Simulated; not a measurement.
## Geometry relaxation, with input and output: Al₂Ru (part 1 of 2)

Al₂Ru (Fddd, 6 atoms in the cell), computed with DFT PBEsol, scalar-relativistic, plane waves, PAW, no spin polarisation.

The structure derives from a Materials Project entry. Figures and captions count atoms from 1; the log counts them from 0 in places.

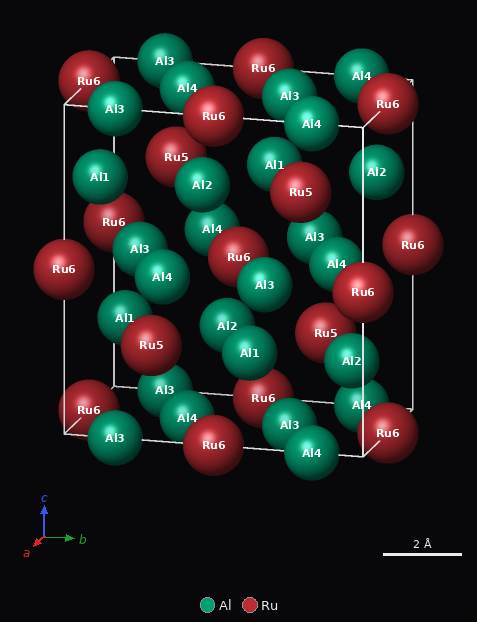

**Figure 1.** The starting structure (spheres-only view of the cell 4 times as large as that of the calculation, set on its symmetry axes, seen slightly off an axis; atoms are numbered from 1 in the order of the input).

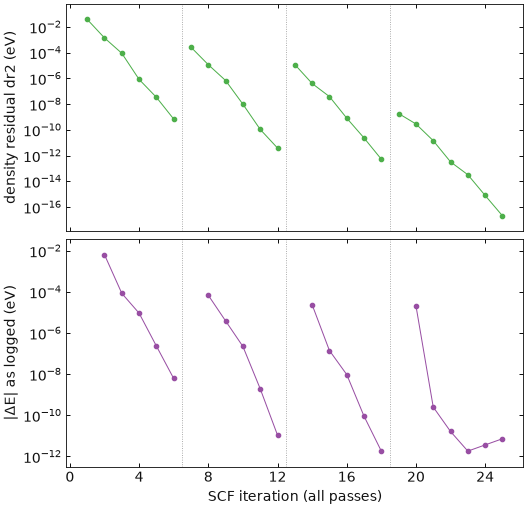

**Figure 2.** Convergence of the self-consistent field: density residual dr2 and size of the energy change against the SCF iteration. The dotted lines part the SCF passes of the relaxation: geometry steps, rejected trials and re-solves on a re-selected basis. The passes take 6, 6, 6 and 7 iterations.

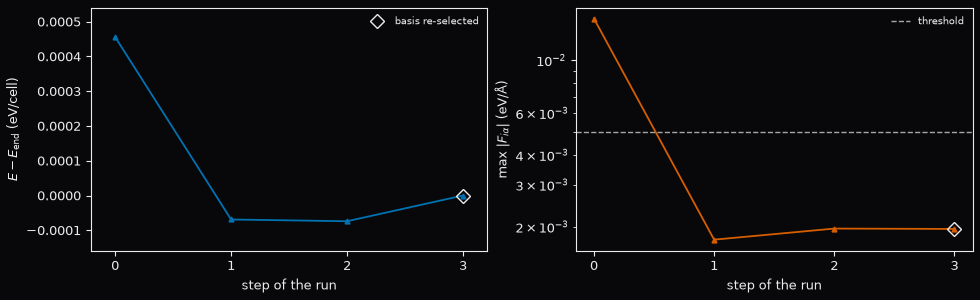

**Figure 3.** Progress of the relaxation, step by step (the first geometry is step 0 here and step 1 in the log). No atom moves by more than 0.005 Å relative to the cell. After 2 geometry steps the energy has fallen by 0.5 meV per cell of the calculation. Largest force component: 0.015 eV/Å at the start, 0.002 eV/Å at the end. The pressure goes from −0.53 to 0.00 GPa. A last SCF at the same geometry on a re-selected plane-wave basis shifts the energy by +0.1 meV per cell of the calculation.

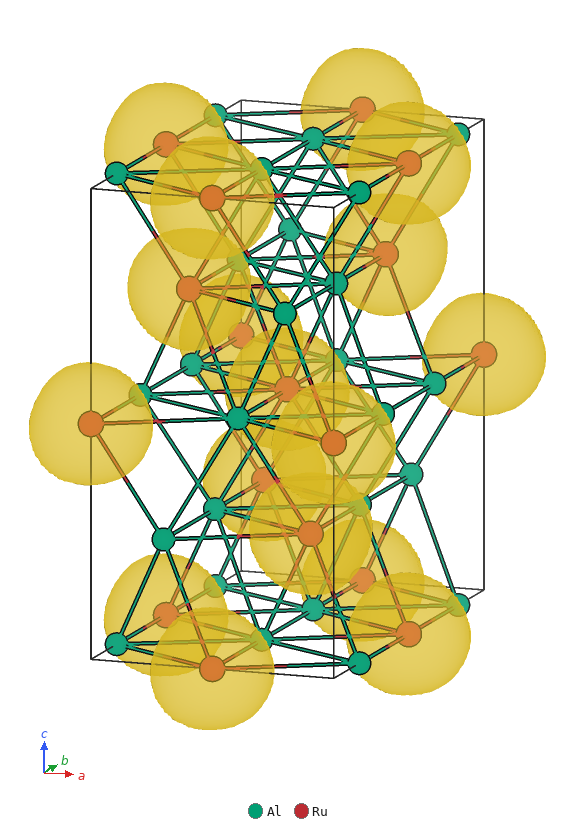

**Figure 4.** Isosurface of the valence charge density (pseudo) at 0.5 e/Å³ (yellow), seen slightly off an axis. Sticks mark near contacts. The outline is the cell set on symmetry axes. At this value the density breaks into separate islands; it holds about 60 % of the electrons treated as valence (semicore included). It is pinched off along the Al–Ru (2.57 Å), Al–Al (2.59 Å), Al–Ru (2.62 Å) and Al–Al (2.67 Å) contacts. On the grid the lowest density along these lines, outside the cores, is 0.29 e/Å³ (Al–Ru, 2.57 Å), 0.24 e/Å³ (Al–Al, 2.59 Å), 0.27 e/Å³ (Al–Ru, 2.62 Å) and 0.23 e/Å³ (Al–Al, 2.67 Å). In a PAW calculation such maps are meaningful between the atoms, not at the nuclei.

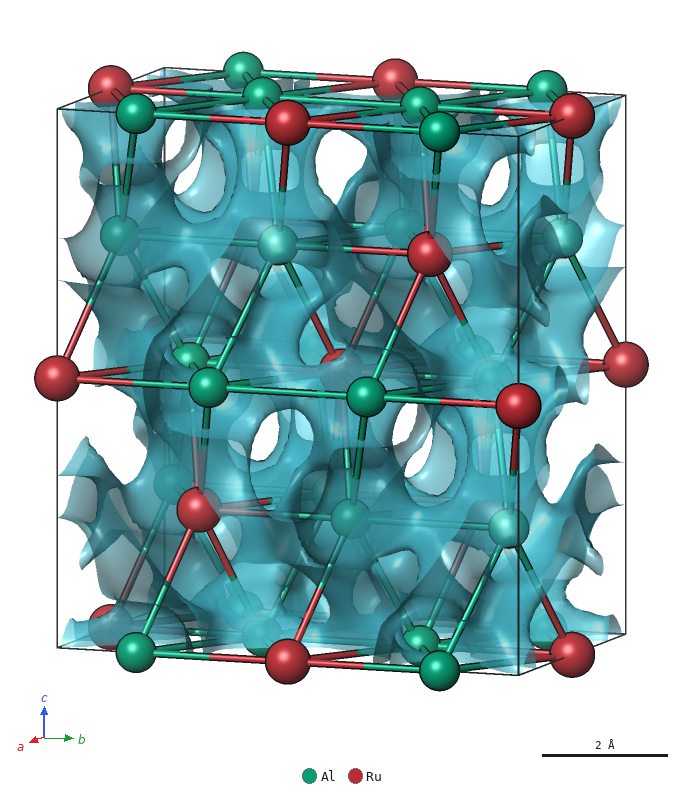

**Figure 5.** Isosurface of the electron localisation function at 0.5 (cyan), seen slightly off an axis. Core shells and regions of very low density are left out. Sticks mark near contacts. The outline is the cell set on symmetry axes. Values along some short contacts: Al–Ru (2.57 Å): the ELF is about 0.40 at the midpoint. Al–Al (2.59 Å): the ELF peaks at about 0.65 between the atoms.

These pictures come from the run below.

**Input**
```yaml
crystal:
  lattice:
    - [0.0, 3.9898374997, 4.3915250777]
    - [2.3524746913, 0.0, 4.3915250777]
    - [2.3524746913, 3.9898374997, 0.0]
  atoms:
    - { symbol: Al, position: [0.07906103, 0.42093897, 0.07906103] }
    - { symbol: Al, position: [0.42093897, 0.07906103, 0.42093897] }
    - { symbol: Al, position: [0.17093897, 0.82906103, 0.17093897] }
    - { symbol: Al, position: [0.82906103, 0.17093897, 0.82906103] }
    - { symbol: Ru, position: [0.75, 0.75, 0.75] }
    - { symbol: Ru, position: [0.5, 0.5, 0.5] }
basis:
  ecutwfc: 420
kpoints:
  mp_grid: { grid: [10, 10, 10] }
hamiltonian:
  xc: pbesol
scf:
  occupations: { method: gaussian, width: 0.01 }
output:
  forces: true
  stress: true
  eigenvalues: true
  write_density: true
  write_potential: true
  elf: true
  volumetric_format: npy
relax:
  adjacent_minimum: "off"
  f_tol: 0.005
  max_steps: 80
  cell: { stress_tol: 0.05 }
```

Launched with:
```bash
dft run input.yaml --threads 1 --pin off --max-ram 2560MiB --backend cpu --events-out ev --progress --plain --runs-dir out
```

**Output**
```
Engine: dft, x86_64-unknown-linux-gnu
Pseudopotentials: kind: paw
Pseudopotential: Al, paw, valence charge 3, recommended cutoff 420 eV (normal), Al.paw
Pseudopotential: Ru, paw, valence charge 16, recommended cutoff 420 eV (normal), Ru.paw
Functional definition: PBEsol
  exchange = pbesol_x
  correlation = pbesol_c
Crystal: 6 atoms, lattice volume = 82.438 Å³
Basis set: ecut = 420 eV, 1625 PW (Γ), exchange–correlation on 80×72×64 points (8 copies of the dense FFT grid, shifted against one another)
Bands: 28, of which v1, the nominal top of the filled ones, is band 22 counted from 1 (21 counted from 0)
Symmetry: 8 space group operations
Space group: Fddd (ITA 70), of the structure as read, at distance tolerance 4.4e-5 Å
k-points: 171 of 1000
Non-local potential: Al, projectors of the file, l = 0: 2, l = 1: 2, l = 2: 1
Non-local potential: Ru, projectors of the file, l = 0: 3, l = 1: 2, l = 2: 2, l = 3: 1
PAW form: soft (Blöchl's): semilocal exchange-correlation on the pseudo side does not see the compensation charge
PAW frozen core: Al, regenerated for the run's functional, and the local potential with it (the file was generated under x = pbe(κ = 0.804, μ = 0.2195149727645171), c = pbe(β = 0.06672455060314922))
PAW frozen core: Ru, regenerated for the run's functional, and the local potential with it (the file was generated under x = pbe(κ = 0.804, μ = 0.2195149727645171), c = pbe(β = 0.06672455060314922))
PAW one-centre angular grid: Al, 110 points (default); XC on 64 Gauss nodes
PAW one-centre angular grid: Ru, 590 points (default); XC on 64 Gauss nodes
Initial density: superposition of atomic densities (neutral atoms: chi_scale 0, normalization atom), corrected by the library's trained network
Initial wavefunctions: pseudopotential atomic-orbital guess
Functional: x = pbesol(κ = 0.804, μ = 0.12345679012345678), c = pbesol(β = 0.046)
SCF iter   1: F=—  HF=-13735.326425 eV  |F-HF|=—  |Δ(HF+E_count)|=         —  Δρ=6.57e-3  dr2=3.87e-2  ethr=1.77e-3  ⟨swp⟩=7.2  Hψ=22820  notcnv=0
preconditioner: auto → none  [insulator: Δε(μ)=0.159 eV  Ē_g=6.529 eV  σ=0.010 eV  W_gap=1.00  n_scr=16 (ndim 8)  ℏωp=21.6 eV  f_vac=0.000  D(μ)=0.00/eV (n_scr^D=0)  ε∞_Penn≈12.0]
SCF iter   2: F=—  HF=-13735.319922 eV  |F-HF|=—  |Δ(HF+E_count)|=   6.50e-3  Δρ=1.90e-3  dr2=1.40e-3  ethr=8.79e-5  ⟨swp⟩=3.0  Hψ=9223  notcnv=0  defer=250
SCF iter   3: F=—  HF=-13735.319836 eV  |F-HF|=—  |Δ(HF+E_count)|=   8.60e-5  Δρ=6.06e-4  dr2=9.00e-5  ethr=3.19e-6  ⟨swp⟩=2.3  Hψ=7704  notcnv=0  defer=250
SCF iter   4: F=—  HF=-13735.319826 eV  |F-HF|=—  |Δ(HF+E_count)|=   9.31e-6  Δρ=3.41e-5  dr2=8.39e-7  ethr=2.05e-7  ⟨swp⟩=1.3  Hψ=4648  notcnv=0  defer=250
iter 5 did not close the SCF: its close was put off for the readings that it lacked (scf_convergence_deferred on its scf_iter line)
SCF iter   5: F=-13735.319826 eV  HF=-13735.319826 eV  |F-HF|=1.33e-9  |Δ(HF+E_count)|=   2.35e-7  Δρ=1.04e-5  dr2=3.40e-8  ethr=1.91e-9  ⟨swp⟩=2.0  Hψ=8164  notcnv=0  defer=250
SCF iter   6: F=-13735.319826 eV  HF=-13735.319826 eV  |F-HF|=6.00e-11  |Δ(HF+E_count)|=   6.19e-9  Δρ=1.55e-6  dr2=6.95e-10  ethr=7.73e-11  ⟨swp⟩=8.6  Hψ=28610  notcnv=0
SCF 1 converged in 6 iterations: F = -13735.319826 eV  dr2 = 6.95e-10
  greatest PAW one-centre occupation: 0.999 electrons in one spin orbital (limit 2), on the Ru atom at site 5 (counted from 0), in its partial waves of l = 0
relax step   1: F+E_penalty+E_count = -13735.31982619 eV  Δ(F+E_penalty+E_count) = +0.000e0 eV  max|allowed force component| = 1.498e-2 eV/Å  Δτ_max = 0.0000 Å  P = -0.528 GPa  Ω = 82.438 Å³  (6 SCF iters, dr2 threshold 1.00e-7 eV, accepted)
Crystal: 6 atoms, lattice volume = 82.162 Å³
Basis set: ecut = 420 eV, 1621 PW (Γ), exchange–correlation on 80×72×64 points (8 copies of the dense FFT grid, shifted against one another)
Initial density: handed on by an earlier stage of this run
Initial wavefunctions: those handed on with the density
iter 1 solved again at ethr=6.02e-7 eV; its pass at ethr=3.10e-3 eV (dr2=2.65e-4 eV) is discarded
SCF iter   1: F=—  HF=-13735.320424 eV  |F-HF|=—  |Δ(HF+E_count)|=         —  Δρ=4.57e-4  dr2=2.65e-4  ethr=6.02e-7  ⟨swp⟩=2.1  Hψ=24415  notcnv=0
preconditioner: auto → none  [insulator: Δε(μ)=0.088 eV  Ē_g=6.550 eV  σ=0.010 eV  W_gap=1.00  n_scr=16 (ndim 8)  ℏωp=21.7 eV  f_vac=0.000  D(μ)=0.00/eV (n_scr^D=0)  ε∞_Penn≈12.0]
SCF iter   2: F=—  HF=-13735.320355 eV  |F-HF|=—  |Δ(HF+E_count)|=   6.91e-5  Δρ=1.21e-4  dr2=1.16e-5  ethr=6.02e-7  ⟨swp⟩=2.4  Hψ=6202  notcnv=0
SCF iter   3: F=—  HF=-13735.320351 eV  |F-HF|=—  |Δ(HF+E_count)|=   3.90e-6  Δρ=2.99e-5  dr2=6.85e-7  ethr=2.65e-8  ⟨swp⟩=2.2  Hψ=6658  notcnv=0
iter 4 did not close the SCF: its close was put off for the readings that it lacked (scf_convergence_deferred on its scf_iter line)
SCF iter   4: F=-13735.320351 eV  HF=-13735.320351 eV  |F-HF|=6.51e-9  |Δ(HF+E_count)|=   2.24e-7  Δρ=4.31e-6  dr2=9.87e-9  ethr=1.56e-9  ⟨swp⟩=2.2  Hψ=6744  notcnv=0
iter 5 did not close the SCF: its close was put off for the readings that it lacked (scf_convergence_deferred on its scf_iter line)
SCF iter   5: F=-13735.320351 eV  HF=-13735.320351 eV  |F-HF|=4.91e-11  |Δ(HF+E_count)|=   1.96e-9  Δρ=5.92e-7  dr2=1.09e-10  ethr=2.24e-11  ⟨swp⟩=2.2  Hψ=8540  notcnv=0
SCF iter   6: F=-13735.320351 eV  HF=-13735.320351 eV  |F-HF|=0.00e0  |Δ(HF+E_count)|=  1.09e-11  Δρ=1.20e-7  dr2=3.89e-12  ethr=1.00e-12  ⟨swp⟩=3.9  Hψ=21601  notcnv=0
SCF 2 converged in 6 iterations: F = -13735.320351 eV  dr2 = 3.89e-12
relax step   2: F+E_penalty+E_count = -13735.32035060 eV  Δ(F+E_penalty+E_count) = -5.244e-4 eV  max|allowed force component| = 1.767e-3 eV/Å  Δτ_max = 0.0008 Å  P = +0.097 GPa  Ω = 82.162 Å³  energy of the carried Pulay correction = +9.046e-5 eV  (6 SCF iters, dr2 threshold 6.00e-7 eV, accepted)
Crystal: 6 atoms, lattice volume = 82.205 Å³
iter 1 solved again at ethr=2.65e-8 eV; its pass at ethr=3.10e-3 eV (dr2=1.17e-5 eV) is discarded
```
